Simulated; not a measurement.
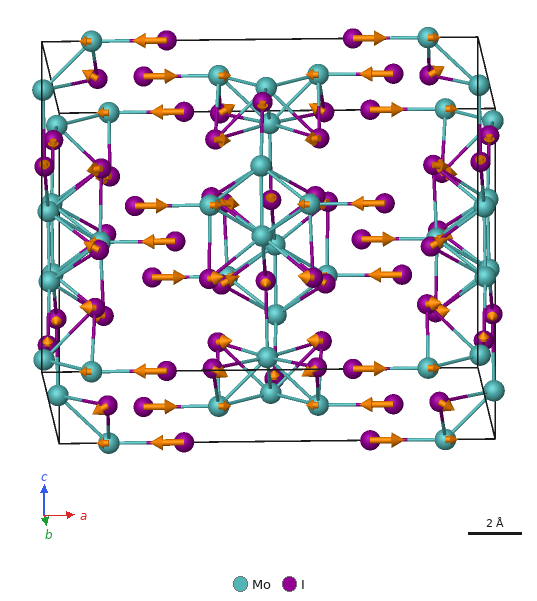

A relaxation of solid MoI2 (built on the database_64 type). The starting structure is drawn; orange arrows show the displacements (the part carried along by the change of the cell is left out), magnified 5 times.

Style: ball-and-stick. Shown: the conventional cell (2 times the calculation's cell), from a free direction. Lengths and directions refer to the drawn axes.

Case: structure listed in a database for this formula (Cmce, No. 64).

Level of theory: DFT PBE, scalar-relativistic, plane waves, PAW. Settings: plane-wave cutoff 420 eV; k-point mesh 4 × 4 × 2; occupations gaussian; smearing width 0.02 eV; no spin polarisation; cell and atoms relaxed; force threshold 0.01 eV/Å; at most 80 steps.

### Atoms of which element are displaced furthest, and by how much?

Iodine: up to 0.26 Å, against 0.10 Å for molybdenum.

### What happened in the run?

The largest moves relative to the cell, 0.26 Å, are those of I atoms. Largest moves by element: I 0.26 Å, Mo 0.10 Å. Cell: a 16.505 → 17.481 Å (+5.9 %), b 12.781 → 12.872 Å (+0.7 %), c 12.783 → 12.868 Å (+0.7 %). Volume +7.4 %. Some distances before and after: Mo–Mo 2.663 → 2.681 Å, I–Mo 2.948 → 2.943 Å. The space group stays Cmce (No. 64). The energy falls by 0.131 eV per cell of the calculation in 5 accepted moves (6 points after the start). Largest force component: 0.26 eV/Å at the start, 0.0014 eV/Å at the end. Pressure: 0.39 GPa at the start and 0.00 GPa at the end. At 1 point the geometry stayed and the basis and grid were re-selected for the new cell (energy shift of 9.8 meV per cell of the calculation at most each time). The run took 6 min on 8 threads of Intel(R) Xeon(R) 6975P-C (Granite Rapids), on a shared host, peak memory 16 GiB.
